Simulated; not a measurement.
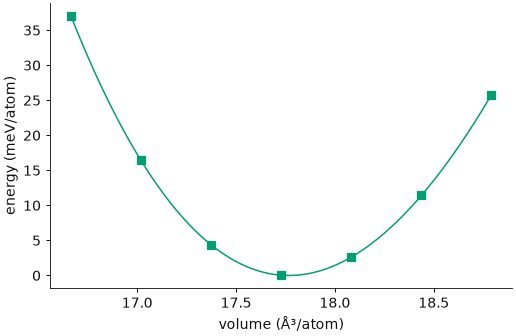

The picture above shows the energy against volume for MoS₂, space group R3m (No. 160).

Structure:
```
CELL_PARAMETERS angstrom
1.58000 0.91221 6.15000
-1.58000 0.91221 6.15000
0.00000 -1.82443 6.15000
ATOMIC_POSITIONS crystal
Mo 0.00000 0.00000 0.00000
S 0.41700 0.41700 0.41700
S 0.25000 0.25000 0.25000
```

Method: plane-wave DFT, no spin polarisation; energies at scaled volumes of the given cell, shape and fractions fixed, counted from the fit's minimum, third-order Birch-Murnaghan fit. Level: PBEsol.

k mesh 10×10×10; occupations Fermi–Dirac; smearing width 0.05 eV; potentials built-in PAW; wave cutoff 420 eV; density cutoff 1680 eV.

This calculation gives: equilibrium volume 17.77 Å³/atom and bulk modulus 155 GPa.

Now the level changes from PBEsol to PBE. Predict the effect.

The equilibrium volume rises from 17.77 to 18.36 Å³/atom (+3.3 %) and the bulk modulus falls from 155 to 141 GPa (−9.0 %).

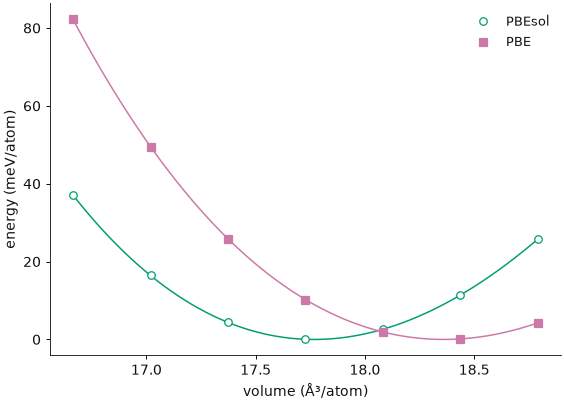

The two results together.

For both, limits of the calculation: the atomic fractions, and in a volume scan the shape, are frozen while scaling, which makes layered, chain and framework solids too stiff.

V0 and the bulk modulus come from third-order Birch–Murnaghan fits.

Wall times with 3 atoms in the input: PBE single point (7 runs), 5 to 5.2 s each on 2 threads; PBEsol single point (7 runs), 6.2 to 12 s each on one thread; PBE equation of state, 36 s on 2 threads; PBEsol equation of state, 62 s on one thread. They ran on Arm Neoverse V2 or Intel Xeon at 2.3 GHz. The times give a sense of scale, and aren't a controlled comparison. The hosts were shared, and the program was a development build.
